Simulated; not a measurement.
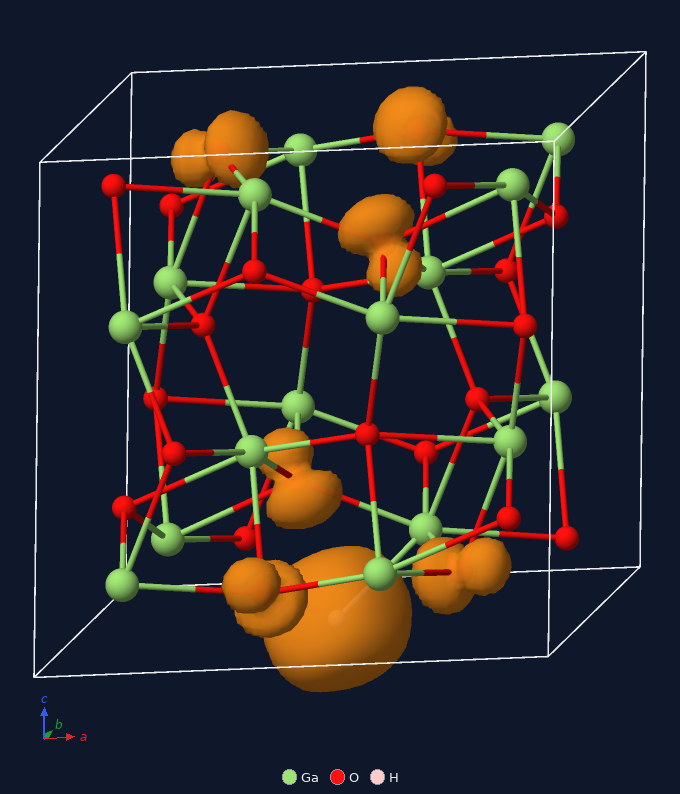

Ga16HO24 (cell with a defect). Isosurfaces of the spin density (up minus down) at +0.02 (orange) and −0.02 e/Å³ (purple), seen slightly off an axis. Sticks mark near contacts.

Spin-polarised.

Theory: DFT PBE, scalar-relativistic, plane waves, PAW.

```
Ga O H
1.0
    -5.05761   -2.92002    4.54087
     5.05761   -2.92002    4.54087
     0.00000    5.84003    4.54087
Ga O H
16 24 1
Cartesian
  -0.0117 0.0302 11.6809
  -0.0202 2.9551 7.1280
  2.5089 -1.4147 7.1405
  -2.5581 -1.4293 7.1405
  -0.0181 0.0225 8.7917
  -0.0205 2.9558 4.2490
  2.5185 -1.4164 4.2511
  -2.5617 -1.4201 4.2512
  -0.0289 0.0405 1.9689
  -0.0204 -2.8847 6.5227
  -2.5493 1.4854 6.5097
  2.5175 1.5002 6.5102
  -0.0224 0.0487 4.8585
  -0.0205 -2.8847 9.4013
  -2.5593 1.4867 9.3989
  2.5203 1.4910 9.3994
  0.7496 1.6345 5.6923
  0.7490 -1.3018 10.2310
  -1.8296 -2.7608 5.7226
  3.2675 -2.7436 5.6790
  0.9917 -1.3803 5.7224
  -4.0921 -1.4222 5.6903
  -1.5422 0.0372 10.2196
  -1.5493 2.9493 5.6919
  -1.7865 -0.1080 5.6787
  3.2820 -0.0897 5.6902
  0.7387 4.2824 5.6920
  0.7756 1.3275 10.2626
  -0.7902 -1.5637 7.9579
  -0.7895 1.3728 3.4192
  1.7877 2.8310 7.9285
  -3.3082 2.8143 7.9712
  1.7459 0.1786 7.9715
  -3.3228 0.1604 7.9599
  -0.7794 -4.2120 7.9583
  -0.8175 -1.2560 3.3869
  -1.0323 1.4514 7.9281
  4.0513 1.4932 7.9598
  1.5012 0.0332 3.4306
  1.5085 -2.8786 7.9582
  -0.0260 -2.8755 4.5556
```

Question: Where is the spin, and how is it ordered?

Answer: The largest spin moments sit on H: +0.5 μB in one cell of 41 atoms, with smaller moments on other sites: O (up to +0.06 μB): with much of the spin spread outside that site. The cell of the calculation (41 atoms) carries 1.0 μB of net spin moment. Only one sign reaches the isovalue.

Timing: the PBE relaxation behind this (41 atoms in its input) took 5.2 min on 4 threads of Intel Xeon Platinum 8488C (Sapphire Rapids), with a peak memory of 2.1 GiB. The command was `dft run input.yaml --threads 4 --pin off --max-ram 10240MiB --backend cpu --events-out ev --progress --plain --runs-dir out`. The host was shared, so the time is rough. The program was a development build.
